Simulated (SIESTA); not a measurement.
# Energy of Co along an even scaling of the cell

System: Co (2 atoms in the cell).
Method: Kohn-Sham DFT of a periodic cell, PBE, PseudoDojo 0.4 standard NC, numerical atomic orbitals, spin-polarised (SIESTA 5.4.2).

The 7 runs differ only in the geometry, by an even scaling of the cell at fixed fractional positions. The structure derives from a Materials Project entry.

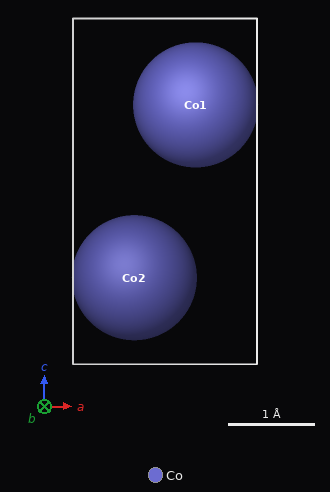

Figure 1. The structure of run 4 (spheres-only view of the cell of the calculation, along the b axis; atoms are numbered from 1 in the order of the input).

## Input file of run 4
```
SystemName                      Co
SystemLabel                     Co
NumberOfSpecies                 1
NumberOfAtoms                   2
%block ChemicalSpeciesLabel
  1  27 Co
%endblock ChemicalSpeciesLabel
%include structure.fdf

%block kgrid.MonkhorstPack
   12   0   0  0.0
    0  12   0  0.0
    0   0   7  0.0
%endblock kgrid.MonkhorstPack
XC.Functional                   GGA
XC.Authors                      PBE
PAO.BasisSize                   DZP
PAO.EnergyShift                 0.002 Ry
Mesh.Cutoff                     800 Ry
Spin                            polarized
%block DM.InitSpin
    1   2.000
    2   2.000
%endblock DM.InitSpin
OccupationFunction              FD
ElectronicTemperature           0.05 eV
MaxSCFIterations                200
SCF.MustConverge                false
SCF.Mixer.Method                Pulay
SCF.Mixer.Weight                0.1
SCF.Mixer.History               10
SCF.DM.Tolerance                5.0e-05
SCF.H.Tolerance                 1.0e-03 eV
WriteForces                     true
Charge.Mulliken                 end
```

## File structure.fdf of run 4
```
LatticeConstant                 1.0 Ang
%block LatticeVectors
     2.4719999032     0.0000000000     0.0000000000
    -1.2359999516     2.1408147143     0.0000000000
     0.0000000000     0.0000000000     4.0211440800
%endblock LatticeVectors
AtomicCoordinatesFormat         Fractional
%block AtomicCoordinatesAndAtomicSpecies
     0.6666666667     0.3333333333     0.7500000000  1  Co
     0.3333333333     0.6666666667     0.2500000000  1  Co
%endblock AtomicCoordinatesAndAtomicSpecies
```

Command:
```bash
siesta Co.fdf > Co.out 2>&1
```

Run 2 differs from it as follows:
```diff
-     2.4719999032     0.0000000000     0.0000000000
-    -1.2359999516     2.1408147143     0.0000000000
-     0.0000000000     0.0000000000     4.0211440800
+     2.4385904036     0.0000000000     0.0000000000
+    -1.2192952018     2.1118812389     0.0000000000
+     0.0000000000     0.0000000000     3.9667976331
```

## Results, with one run withheld

| run | volume per atom (Å³) | free energy per atom, from the lowest run given (meV) | pressure (GPa) |
| --- | --- | --- | --- |
| 1 | 10.002 | 53.37 | 21.19 |
| 2 | 10.215 | ? | ? |
| 3 | 10.427 | 13.17 | 9.84 |
| 4 | 10.640 | 3.28 | 5.05 |
| 5 | 10.853 | 0.00 | −0.02 |
| 6 | 11.066 | 2.80 | −3.97 |
| 7 | 11.279 | 10.21 | −7.24 |

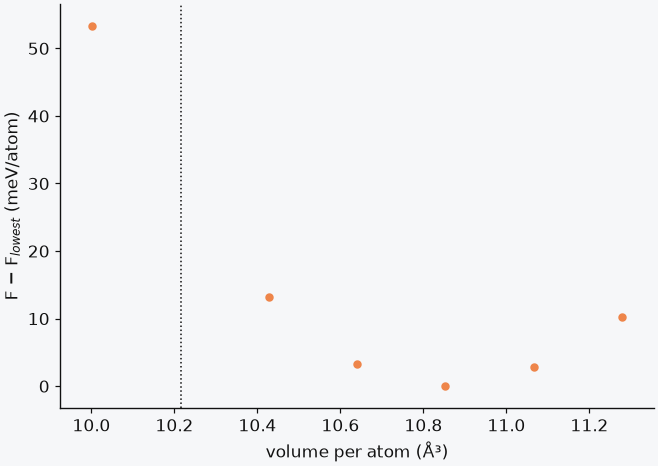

Figure 2. Free energy per atom of the runs given; the dotted line marks run 2.

Estimate the energy of run 2 from the others.

A cubic polynomial in V^(−2/3) (the Birch–Murnaghan form), fitted to the 6 runs given, misses them by at most 0.23 meV per atom. With x = V^(−2/3) − 0.20598 Å⁻², it reads F = 1.9474 + 1718.4 x + 4.0034e+05 x² − 4.8454e+05 x³ (meV per atom). At run 2 it gives 29.42 meV per atom, and the run itself gives 29.46. The slope of the fit gives a pressure −dF/dV of 15.12 GPa there, and the run prints 15.01 GPa. The two needn't agree exactly: the fit is approximate, and the printed stress carries an error of its own. The fit has its minimum at 10.866 Å³ per atom, where V d²F/dV² gives 220 GPa. Cell shape and fractional positions are held, so this is the stiffness under even scaling; the relaxed bulk modulus wasn't computed.

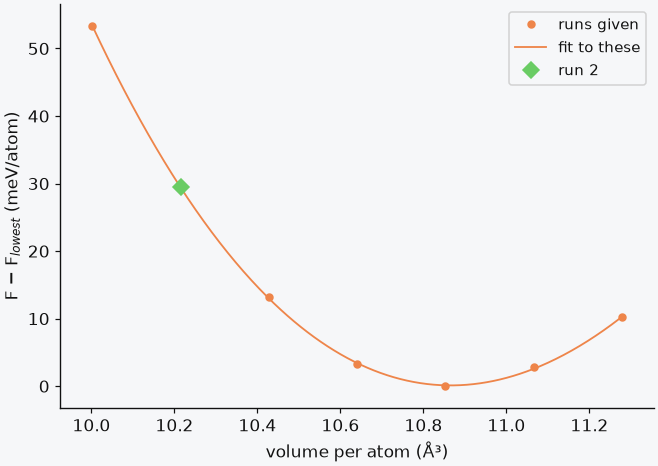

Figure 3. The fit and the withheld run.

## Some lines of the output (run 2)
```
[...]
outcell: Cell volume (Ang**3)        :     20.4291
stepf: Fermi-Dirac step function
siesta: Etot    =     -8326.284275
siesta: FreeEng =     -8326.299813
        iscf     Eharris(eV)        E_KS(eV)     FreeEng(eV)     dDmax    Ef(eV) dHmax(eV)
siesta: E_KS(eV) =            -8328.0269
siesta: E_KS - E_eggbox =     -8328.0269
siesta: Etot    =     -8328.026932
siesta: FreeEng =     -8328.042374
siesta:         Fermi =      -6.163815
siesta: Cell volume =         20.429061 Ang**3
    Orbital volume contribution        =           1.876881 eV
```

Notes: With a small basis of atomic orbitals these values can differ much from converged plane-wave results.

Time and hardware: 7 timed runs behind this (PBE single point; inputs of 2 atoms) took 1.8 to 2.3 min of wall time each (median 2.1 min), on one thread of Arm Neoverse V1. The hosts were shared with other jobs, which can slow a run.
